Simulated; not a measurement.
```cif
data_structure
_symmetry_space_group_name_H-M 'P 1'
_symmetry_Int_Tables_number 1
_cell_length_a 3.5858
_cell_length_b 3.5858
_cell_length_c 24.0893
_cell_angle_alpha 90.000
_cell_angle_beta 90.000
_cell_angle_gamma 120.000
_cell_volume 268.24
loop_
_atom_site_label
_atom_site_type_symbol
_atom_site_fract_x
_atom_site_fract_y
_atom_site_fract_z
_atom_site_occupancy
Ga1 Ga 0.66667 0.33333 0.28306 1
Ga2 Ga 0.33333 0.66667 0.61639 1
Ga3 Ga 0.00000 0.00000 0.94973 1
Ga4 Ga 0.00000 0.00000 0.04991 1
Ga5 Ga 0.66667 0.33333 0.38324 1
Ga6 Ga 0.33333 0.66667 0.71657 1
Se1 Se 0.00000 0.00000 0.23211 1
Se2 Se 0.66667 0.33333 0.56545 1
Se3 Se 0.33333 0.66667 0.89878 1
Se4 Se 0.33333 0.66667 0.10092 1
Se5 Se 0.00000 0.00000 0.43425 1
Se6 Se 0.66667 0.33333 0.76759 1
```

Space group R3m; a structure from a database of computed crystals, not necessarily the ambient phase; started from the database structure prototype, which need not be the ambient phase; changed on purpose from its base cell (biaxial xy strain -4.5%); computed pressure about 7 GPa in this cell.

Theory: DFT, HSE06, plane waves, PAW.

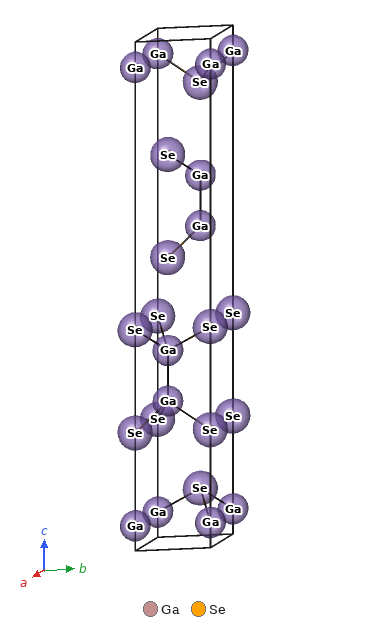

GaSe. Isosurface of the valence pseudo-density at 1 e/Å³ (purple), seen slightly off an axis. Sticks mark near contacts.

The density is the valence pseudo-density of a PAW calculation; it isn't the true density close to the nuclei.

Question: How is the density connected at this value?

Answer: At this value the density breaks into separate islands; it holds about 70 % of the electrons treated as valence (semicore included). It bridges none of the near contacts. It is pinched off along the shortest Ga–Se (2.41 Å) and Ga–Ga (2.41 Å) contacts. On the grid the lowest density along these lines, outside the cores, is 0.5 e/Å³ (Ga–Se, 2.41 Å) and 0.47 e/Å³ (Ga–Ga, 2.41 Å).

Question: Does the calculation give a band gap?

Answer: It is gapped, with a Kohn–Sham gap of 2.1 eV on the k-point mesh (the band edges may lie off the mesh, which would make the gap smaller).

The HSE06 single point behind this (4 atoms in its input) took 4.9 min (wall time) on 4 threads of Arm Neoverse V1, with a peak memory of 3.8 GiB. Launch command: `dft run input.yaml --threads 4 --pin off --max-ram 4608MiB --backend cpu --events-out ev --progress --plain --runs-dir out`. The host was shared with other jobs. The program was a development build.
